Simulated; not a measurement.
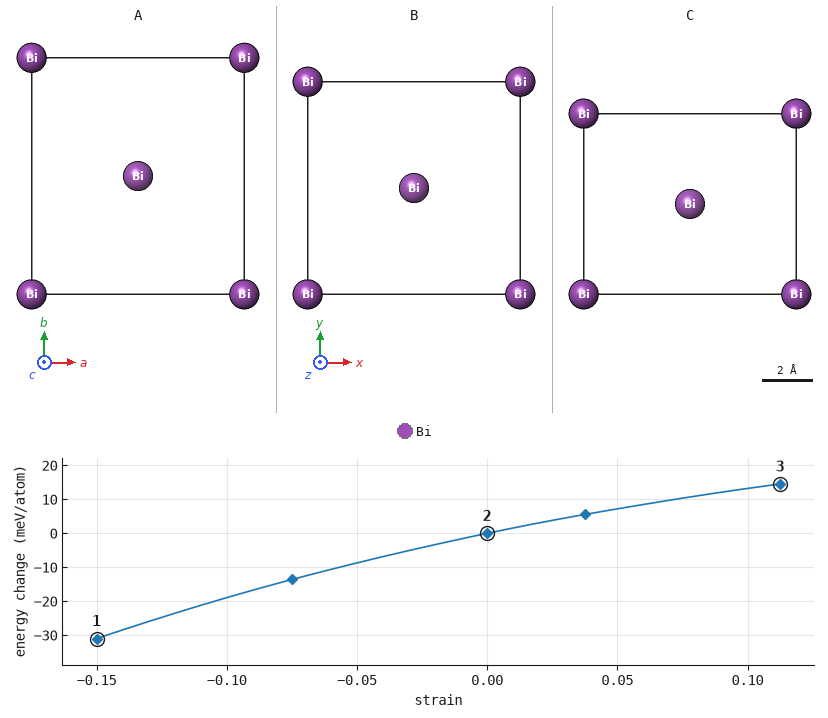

A scan of crystalline Bi (I4/mmm): the cell is strained along y alone, with the atoms kept at their fractional coordinates. x, y and z are the Cartesian axes of the input. The frames are shuffled; the numbered points of the plot belong to them. Style: ball-and-stick. Shown: the conventional cell (2 times the calculation's cell), repeated 1 × 1 × 1 with one cell outlined, along the c axis. Lengths and directions refer to the drawn axes.

Level of theory: DFT PBEsol, scalar-relativistic, plane waves, PAW. Settings: plane-wave cutoff 420 eV; k-point mesh 10 × 10 × 10; occupations gaussian; smearing width 0.05 eV; no spin polarisation. Energies (free energies at the smearing named) are counted from the cell as listed in its source, which wasn't relaxed.

Q: Which frame belongs to which numbered point?

A: Point 1 is frame C (the strain −0.15, −31.0 meV/atom); 2 is frame B (the strain 0.00, 0.0 meV/atom); 3 is frame A (the strain 0.1125, 14.5 meV/atom). Of the computed points the lowest is at the strain −0.15, −31.0 meV/atom. The energy is still falling at the end of the range, so the minimum along this coordinate lies there or beyond. At the ends of the scan the energy is −31.0 meV/atom (−0.15) and 14.5 meV/atom (0.1125). The distortion takes the space group from I4/mmm to Immm. At the strain −0.15 the cell of the drawing goes b 8.515 → 7.238 Å.

Run times: 5 of the runs behind this (PBEsol single point) needed 6.9 to 12 s of wall time each (median 9.8 s), on one thread (processor not recorded). Launch command: `dft run input.yaml --threads 1 --pin off --max-ram 1228MiB --backend cpu --events-out ev --progress --plain --runs-dir out`. The program was a development build.
